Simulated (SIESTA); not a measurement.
**A series of single points on GaP**

System: GaP (R-3m, 4 atoms in the cell).
Method: Kohn-Sham DFT of a periodic cell, LDA, PseudoDojo 0.4 standard, converted to PSML, no spin polarisation (SIESTA 5.4.2).

The 5 runs differ only in the geometry, by an even scaling of the cell at fixed fractional positions. The structure derives from a Materials Project entry.

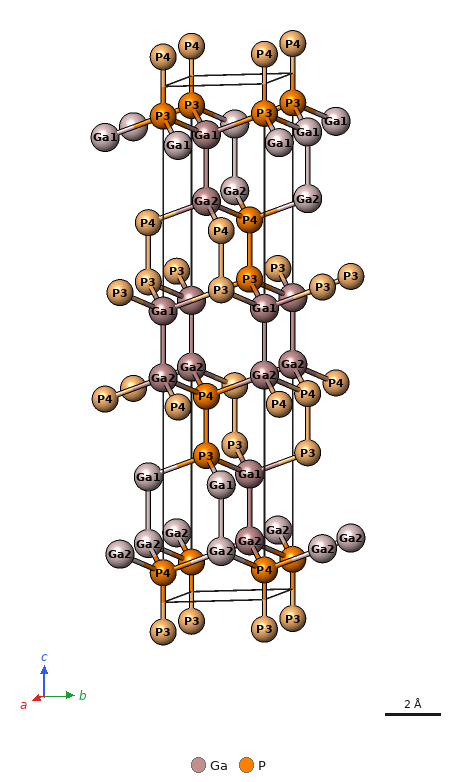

Figure 1. The structure of run 3 (ball-and-stick view of the cell 3 times as large as that of the calculation, set on its symmetry axes, seen slightly off an axis; neighbours outside the cell are drawn fainter; atoms are numbered from 1 in the order of the input). An atom can appear more than once, as a periodic image.

**Input of run 3**
```
SystemName                      GaP
SystemLabel                     GaP
NumberOfSpecies                 2
NumberOfAtoms                   4
%block ChemicalSpeciesLabel
  1  31 Ga
  2  15 P
%endblock ChemicalSpeciesLabel

LatticeConstant                 1.0 Ang
%block LatticeVectors
     1.9299744123     1.1142712464     6.3876490005
    -1.9299744123     1.1142712464     6.3876490005
     0.0000000000    -2.2285424929     6.3876490005
%endblock LatticeVectors
AtomicCoordinatesFormat         Fractional
%block AtomicCoordinatesAndAtomicSpecies
     0.5646280000     0.5646280000     0.5646280000  1  Ga
     0.4353720000     0.4353720000     0.4353720000  1  Ga
     0.9426110000     0.9426110000     0.9426110000  2  P
     0.0573890000     0.0573890000     0.0573890000  2  P
%endblock AtomicCoordinatesAndAtomicSpecies

%block kgrid.MonkhorstPack
    8   0   0  0.0
    0   8   0  0.0
    0   0   8  0.0
%endblock kgrid.MonkhorstPack
XC.Functional                   LDA
XC.Authors                      PW92
PAO.BasisSize                   DZP
PAO.EnergyShift                 0.003 Ry
Mesh.Cutoff                     800 Ry
OccupationFunction              FD
ElectronicTemperature           0.05 eV
MaxSCFIterations                120
SCF.MustConverge                false
SCF.Mixer.Method                Pulay
SCF.Mixer.Weight                0.25
SCF.Mixer.History               8
SCF.DM.Tolerance                5.0e-05
SCF.H.Tolerance                 1.0e-03 eV
WriteForces                     true
Charge.Mulliken                 end
%block PAO.Basis
  Ga 4
  n=4 0 2
    6.549 0.000
  n=4 1 2
    9.260 0.000
  n=3 2 2
    3.582 0.000
  n=4 2 1
    9.260
%endblock PAO.Basis
```

Command:
```bash
siesta GaP.fdf > GaP.out 2>&1
```

Lattice vectors (Å) and fractional positions of run 3:
```
   1.929974    1.114271    6.387649
  -1.929974    1.114271    6.387649
   0.000000   -2.228542    6.387649
Ga  0.564628  0.564628  0.564628
Ga  0.435372  0.435372  0.435372
P   0.942611  0.942611  0.942611
P   0.057389  0.057389  0.057389
```

Run 4 differs from it as follows:
```diff
-     1.9299744123     1.1142712464     6.3876490005
-    -1.9299744123     1.1142712464     6.3876490005
-     0.0000000000    -2.2285424929     6.3876490005
+     1.9430151755     1.1218003346     6.4308101003
+    -1.9430151755     1.1218003346     6.4308101003
+     0.0000000000    -2.2436006692     6.4308101003
```

**Results, with one run withheld**

| run | volume per atom (Å³) | free energy per atom, from the lowest run given (meV) | pressure (GPa) | gap on the mesh (eV) |
| --- | --- | --- | --- | --- |
| 1 | 19.764 | 0.00 | 0.10 | 0.76 |
| 2 | 20.185 | 2.00 | −1.59 | 0.76 |
| 3 | 20.605 | 8.20 | −3.10 | 0.75 |
| 4 | 21.026 | ? | ? | ? |
| 5 | 21.446 | 31.34 | −5.61 | 0.73 |

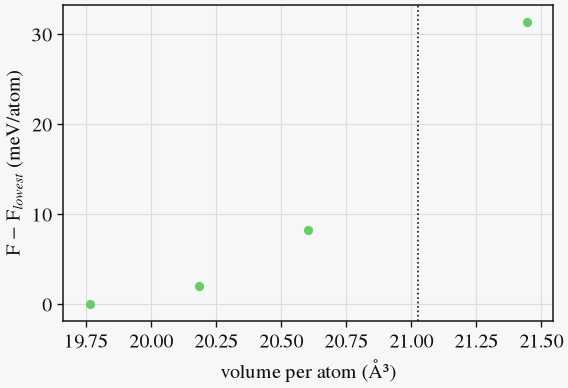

Figure 2. Free energy per atom of the runs given; the dotted line marks run 4.

What should run 4 give?

A quadratic polynomial in V^(−2/3) (the Birch–Murnaghan form), fitted to the 4 runs given, misses them by at most 0.02 meV per atom. With x = V^(−2/3) − 0.13357 Å⁻², it reads F = 6.0266 − 3841 x + 6.1082e+05 x² (meV per atom). At run 4 it gives 18.10 meV per atom, and the run itself gives 18.12. The slope of the fit gives a pressure −dF/dV of −4.44 GPa there, and the run prints −4.43 GPa. The fit has its minimum at 19.782 Å³ per atom, where V d²F/dV² gives 82.2 GPa. Cell shape and fractional positions are held, so this is the stiffness under even scaling; the relaxed bulk modulus wasn't computed. The gap on the mesh lies between 0.73 eV (run 5) and 0.76 eV (run 2); run 4 has 0.74 eV. These are gaps of this functional on this mesh, which can miss the band edges; they aren't the measured gap.

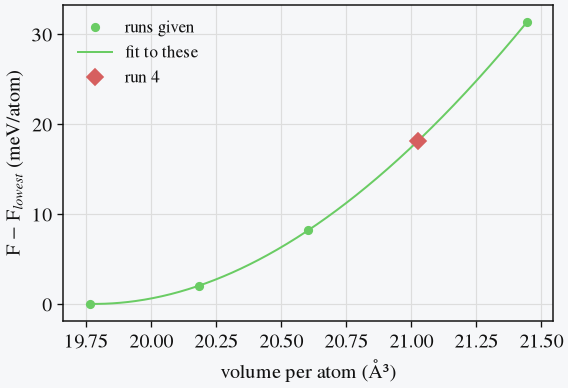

Figure 3. The fit and the withheld run.

**Some lines of the output (run 4)**
```
[...]
reinit: System Name: GaP
reinit: System Label: GaP
outcell: Cell volume (Ang**3)        :     84.1025
stepf: Fermi-Dirac step function
siesta: Etot    =     -4534.299221
siesta: FreeEng =     -4534.299222
        iscf     Eharris(eV)        E_KS(eV)     FreeEng(eV)     dDmax    Ef(eV) dHmax(eV)
siesta: E_KS(eV) =            -4534.6399
siesta: E_KS - E_eggbox =     -4534.6399
siesta: Etot    =     -4534.639941
siesta: FreeEng =     -4534.639948
siesta:         Fermi =      -4.814413
siesta: Cell volume =         84.102459 Ang**3
    Orbital volume contribution        =           5.082596 eV
```

Notes: Points of doubt noted for this run: mulliken charges of long orbitals. With a small basis of atomic orbitals these values can differ much from converged plane-wave results.

Timing: 5 timed runs behind this (LDA single point; inputs of 4 atoms) took 6.7 to 8.7 min of wall time each (median 8 min), on one thread of Arm Neoverse V2. The hosts were shared with other jobs.
